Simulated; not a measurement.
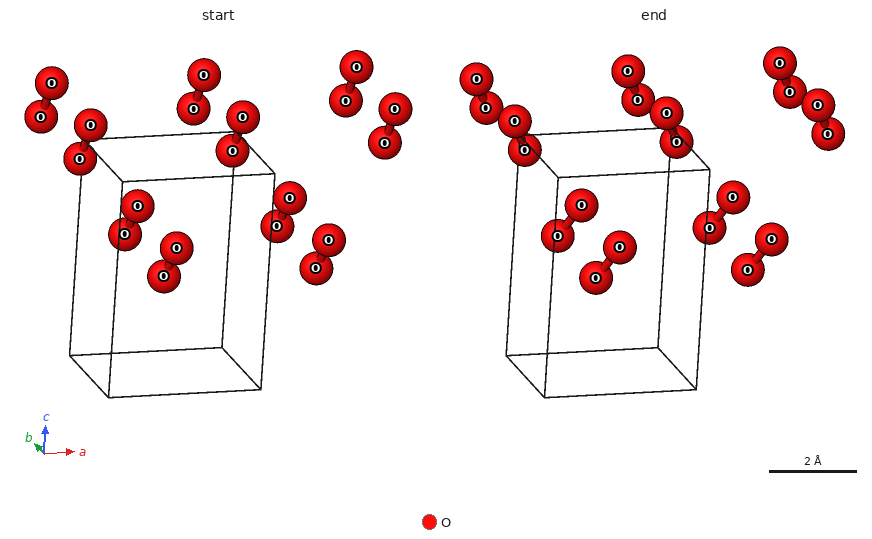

The structure of solid O (set up in P1) before (left) and after (right) a relaxation, at one scale.

The picture is a ball-and-stick view of the cell of the calculation, repeated 2 × 2 × 1 with one cell outlined, seen slightly off an axis.

Case: all atoms moved at random, sigma 0.05 Å for each component; relaxed back.

Computed with DFT PBE+D3(BJ), scalar-relativistic, plane waves, PAW.

Input file:
```yaml
crystal:
  lattice:
    - [0.0, -3.606548178, 0.0]
    - [-2.0057619042, 0.0, 3.6538976902]
    - [-4.0990886026, 0.0, -3.9660773316]
  atoms:
    - { symbol: O, position: [0.4727926038, 0.5795807413, 0.4310093954], spin: 0.61 }
    - { symbol: O, position: [-0.0021337489, 0.0443235067, 0.9030133382], spin: 0.61 }
    - { symbol: O, position: [0.5089897012, 0.4514506502, 0.585184053], spin: 0.61 }
    - { symbol: O, position: [0.0203514438, 0.9246451018, 0.0807932135], spin: 0.61 }
basis:
  ecutwfc: 420
kpoints:
  mp_grid: { grid: [6, 6, 4] }
hamiltonian:
  xc: pbe
  dispersion: d3bj
scf:
  occupations: { method: gaussian, width: 0.05 }
output:
  forces: true
  stress: true
  eigenvalues: true
  populations: true
  write_density: true
  write_potential: true
  elf: true
  volumetric_format: npy
magnetization:
  spin_polarized: true
relax:
  adjacent_minimum: "off"
  f_tol: 0.01
  max_steps: 80
  cell: { stress_tol: 0.1 }
```

Command:
```bash
dft run input.yaml --threads 1 --pin off --max-ram 2560MiB --backend cpu --events-out ev --progress --plain --runs-dir out
```

What changed between the two?

Answer. The run was cut off at its time limit before the program reported convergence, but its last step already meets the force threshold: the largest component is 0.001 eV/Å against 0.01 eV/Å. The pressure is within 0.03 GPa of its target. The energy falls by 54.3 meV per atom in 8 accepted moves (10 points after the start). The largest force component goes from 5.6 to 0.001 eV/Å. Pressure: 3.05 GPa at the start and −0.03 GPa at the end. The line search rejected the trial step at point 7 of the run, counted from 0. At 1 point the geometry stayed and the basis and grid were re-selected for the new cell (energy shift of 0.1 meV per atom at most each time). The atom that moves furthest relative to the cell is O4 (0.28 Å roughly along [−3 1 0]). Cell: a 3.607 → 3.592 Å (−0.4 %), b 4.168 → 4.103 Å (−1.6 %), c 5.704 → 5.779 Å (+1.3 %), α 105.3° → 104.5°. Volume −0.3 %. Among the contacts that change: O1–O3 1.150 → 1.218 Å, O2–O4 1.245 → 1.218 Å. The space group (tolerance 0.01 Å) goes from P1 (No. 1) to P2_1/c (No. 14).

Timing: the PBE+D3(BJ) cell relaxation behind this (4 atoms in its input) was stopped at its time limit after 6.1 min of wall time on one thread of Arm Neoverse V1, with a peak memory of 0.47 GiB. The host was shared with other jobs. The program was a development build.
